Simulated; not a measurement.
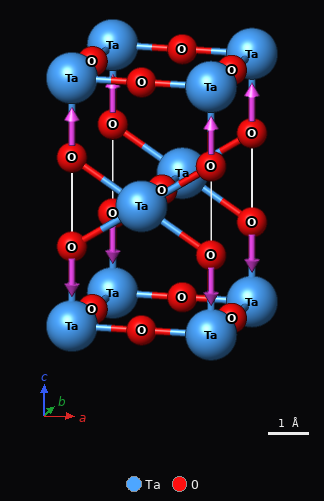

Lattice vibrations of a crystal of Ta2O5, space group Pmmm (No. 47), at the zone centre. The optical levels lie at 387i, 296i, 272i, 128i, 34, 106, 113, 133, 213, 223, 289, 314, 318, 399, 443, 587, 786, 875 cm⁻¹. One mode is drawn. The pink arrows are the displacements of the atoms (eigenvector over the root of the mass), of arbitrary overall length and sign. A ball-and-stick model of the cell of the calculation, seen slightly off an axis.

Method: DFT r2SCAN, scalar-relativistic, plane waves, PAW. Settings: plane-wave cutoff 500 eV; k-point mesh 8 × 8 × 4; occupations gaussian; smearing width 0.05 eV; no spin polarisation.

Frequencies are those without the non-analytic (LO–TO) term.

> Which of these frequencies is the drawn mode's?

The level at 786 cm⁻¹. This is the A_g mode, optical level 17 of 18, counted from below (4 lower levels are imaginary, so the structure is unstable), Raman-active by symmetry. The Ta (1d) and Ta (1a) and O (1h) and O (1e) and O (1b) atoms stay at rest; all motion is along c; atoms of one kind move against one another, with no net shift of their sublattice.

The r2SCAN phonon run behind this needed 3.1 min (wall time) on 2 threads of virtual AMD Turin (Zen 5), with a peak memory of 0.99 GiB. Command: `dft run input.yaml --threads 2 --pin off --max-ram 5120MiB --backend cpu --events-out ev --progress --plain --runs-dir out`. The host was shared, and the program was a development build.
